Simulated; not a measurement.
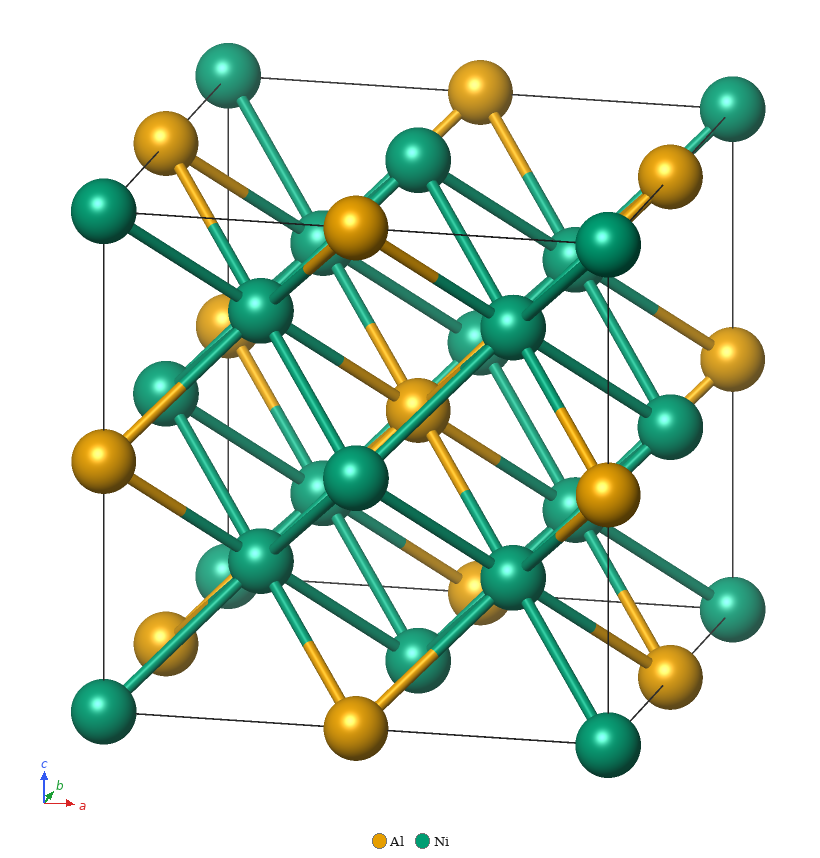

Ball-and-stick model, viewed slightly off an axis. Lines trace the edges of the conventional unit cell. Cell: a = 5.67 Å, b = 5.67 Å, c = 5.67 Å, α = 90.00°, β = 90.00°, γ = 90.00°.

The model was built from a structure listed in the Materials Project. Earlier steps of the study may have refined or changed the cell and positions. It was run through an electronic-structure code as a DFT input.

> Notes on the structure:

The formula is AlNi3. Its lattice is face-centred cubic, its space group Fm-3m (No. 225). The structure type is D0₃ (BiF₃ or Fe₃Al type). In the cell are 4 Al, 12 Ni, which makes 4 formula units. Each Al is bonded to eight Ni in a cubic arrangement at about 2.5 Å. Ni takes two kinds of site: 8c with four Al and four Ni in a cubic arrangement (about 2.5 Å to Al, 2.5 Å to Ni); 4a with eight Ni in a cubic arrangement at about 2.5 Å. The bonds build a three-dimensional framework.

Theory: DFT LDA, scalar-relativistic, plane waves, PAW. Numerical settings: plane-wave cutoff 420 eV, k-points about 0.14 Å⁻¹ apart, Gaussian smearing of 0.1 eV, no spin polarisation (a spin-restricted run, not always the ground state).

> What is the electronic character?

No gap: in this calculation bands cross the Fermi level.

> How are the electrons shared out in a Bader analysis?

Al +1.68 e; Ni -0.74 to -0.21 e.

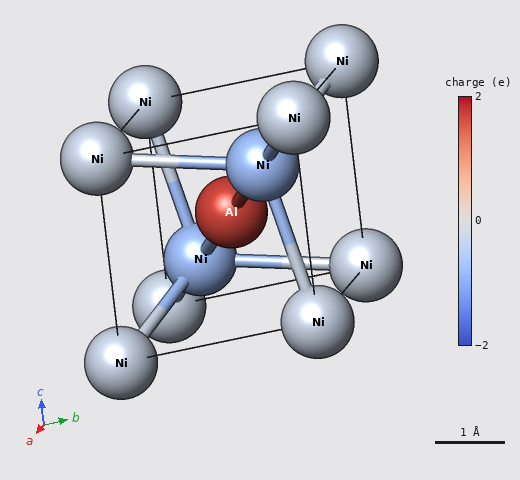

The atoms coloured by those charges. The run's cell of 4 atoms is drawn, so axes and origin can differ from the first picture.

> Can this geometry be taken as optimised?

No. All forces vanish to within 0.01 eV/Å. The pressure is -13.5 GPa, so the cell would contract.

Cost: the LDA single point behind this (4 atoms in its input) needed 32 s of wall time on one thread (processor not recorded). The program was a development build.
